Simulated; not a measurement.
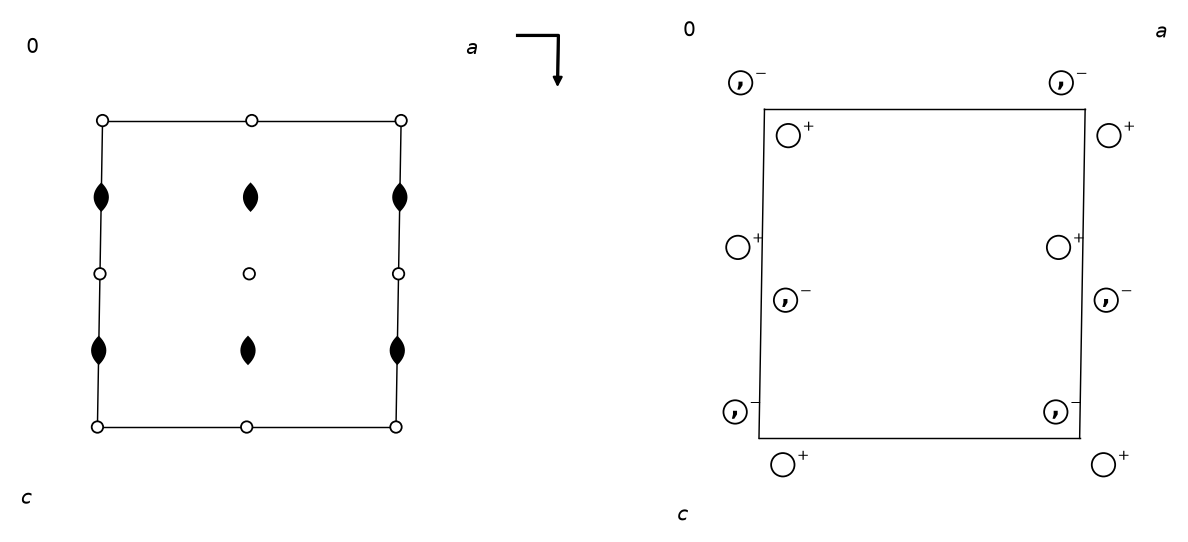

Symmetry elements (left) and general positions (right) of a space group, projected down b, computed from the operations of a computed or model structure of composition FeWO4.

Symbols follow the International Tables: origin at the upper left, the third axis towards the viewer; heavy, dashed, dotted, dash-dotted and dash-dot-dot lines are mirror, in-plane glide, out-of-plane glide, diagonal (n; with arrows d) and double (e) glide planes seen edge on; arrows at the rim are 2 (full head) and 2₁ (half head) axes in the plane; the corner sign is a plane parallel to the page; fractions are heights. Handed screw axes carry their printed symbol instead of tails.

A circle is a general position, a comma marks the mirror image, + and − with a fraction give the height (along the projection axis: ½+ is ½ plus the coordinate, − is its negative), and a split circle stands for two positions above each other.

**Which space group is it?**

No. 13, P2/c; primitive monoclinic, point group 2/m, 4 general positions a cell.

**List the elements shown.**

2 axes along b at (1/4, 0), (1/4, 1/2), (3/4, 0), (3/4, 1/2); inversion centres at (0, 0), (0, 1/2), (1/2, 0), (1/2, 1/2); a c glide plane normal to b at height 0. Heights repeat every half period; positions are (c, a) fractions, modulo 1.

**Write the general positions (in any order).**

x, y, z
−x, −y, −z
−x, y, −z+1/2
x, −y, z+1/2

Timing: the calculation behind this (12 atoms in its input) needed 15 min (wall time) on 2 threads of Intel Xeon Platinum 8175M (Skylake/Cascade Lake). Command: `dft run input.yaml --threads 2 --pin off --max-ram 4096MiB --backend cpu --events-out ev --progress --plain --runs-dir out`. The host was shared, so the time is rough. The program was a development build.
